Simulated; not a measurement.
```
Sn Se
1.0
     7.41617    0.00000    0.00000
     0.00000    7.41617    0.00000
     0.00000    0.00000    7.41617
Sn Se
12 4
Direct
  0.50000 0.00000 0.00000
  0.00000 0.50000 0.00000
  0.00000 0.00000 0.50000
  0.50000 0.50000 0.50000
  0.75000 0.25000 0.25000
  0.25000 0.75000 0.25000
  0.25000 0.25000 0.75000
  0.75000 0.75000 0.75000
  0.25000 0.25000 0.25000
  0.75000 0.75000 0.25000
  0.75000 0.25000 0.75000
  0.25000 0.75000 0.75000
  0.00000 0.00000 0.00000
  0.50000 0.50000 0.00000
  0.50000 0.00000 0.50000
  0.00000 0.50000 0.50000
```

Space group Fm-3m; a cell that goes back to a database of computed crystals (as listed there, or changed since), not necessarily the ambient phase.

Theory: Kohn-Sham DFT of a periodic cell, PBE, built-in PAW.

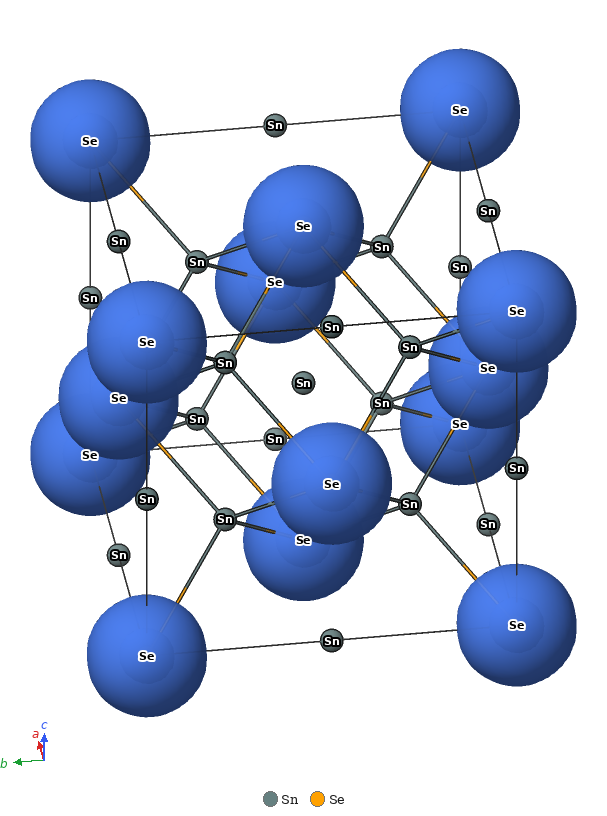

Sn3Se. Isosurface of the electron localisation function at 0.65 (blue), seen at an oblique angle. Core shells and regions of very low density are left out. Sticks mark near contacts.

Core electrons are frozen (PAW), and the valence fields are smoothed inside the atomic spheres.

Describe the localisation domains.

Answer. The surface consists of four regions wrapped around Se (the valence shell of each), counted in one cell of 16 atoms. Any copies at cell faces, edges or corners count once. Profiles from the grid: Sn–Se (3.21 Å): the ELF is about 0.25 at the midpoint.

Metal or insulator at this level of theory?

Answer. It is metallic or semimetallic at this level of theory: no gap opens.

The PBE single point behind this (4 atoms in its input) took 3.3 s (wall time) on 2 threads of AMD EPYC 7R43 (Zen 3), with a peak memory of 0.44 GiB. The command was `dft run input.yaml --threads 2 --pin off --max-ram 5632MiB --backend cpu --events-out ev --progress --plain --runs-dir out`. The host was shared with other jobs. The program was a development build.
